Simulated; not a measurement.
Consider MgO2.

```xyz
12
Lattice="4.9434 0.0000 0.0000 0.0000 4.9434 0.0000 0.0000 0.0000 4.9434" Properties=species:S:1:pos:R:3 pbc="T T T"
Mg    0.0000    2.4717    2.4717
Mg    2.4717    2.4717    0.0000
Mg    2.4717    0.0000    2.4717
Mg    0.0000    0.0000    0.0000
O     2.0368    0.4349    4.5085
O     0.4349    4.5085    2.0368
O     4.5085    2.0368    0.4349
O     2.9066    2.9066    2.9066
O     2.0368    2.0368    2.0368
O     0.4349    2.9066    4.5085
O     4.5085    0.4349    2.9066
O     2.9066    4.5085    0.4349
```

Space group Pa-3; a structure from a database of computed crystals, not necessarily the ambient phase; changed on purpose from its base cell (volume × 1.03, shape and atoms relaxed); computed pressure about −3 GPa in this cell.

All numbers below come from an electronic-structure code, DFT PBE, scalar-relativistic, plane waves, PAW.

### What can the converged valence pseudo-density and electron localisation function tell about the bonding?

O–O (1.51 Å): the density is about 1.6 e/Å³ at the midpoint; the ELF peaks at about 0.70 between the atoms.
Mg–O (2.13 Å): the density is about 0.32 e/Å³ at the midpoint; the ELF peaks at about 0.90 in the valence shell of O, 0.8 Å from its nucleus, and is about 0.40 at the midpoint; a largely ionic contact.

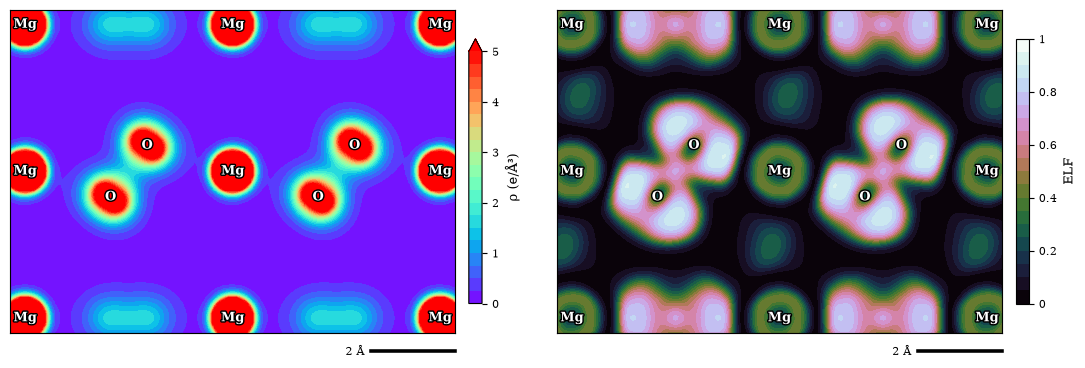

Computed valence pseudo-density and electron localisation function on the (101) plane of the conventional cell, in this order. Atoms just off the plane (O, 0.6 Å away) can leave unmarked features too.

Core electrons are frozen (PAW), and the valence fields are smoothed inside the atomic spheres.

Cost: the PBE relaxation behind this (12 atoms in its input) took 13 s on 2 threads of Intel Xeon Platinum 8488C (Sapphire Rapids). The command was `dft run input.yaml --threads 2 --pin off --max-ram 5120MiB --backend cpu --events-out ev --progress --plain --runs-dir out`. The host was shared, so the time is rough. The program was a development build.
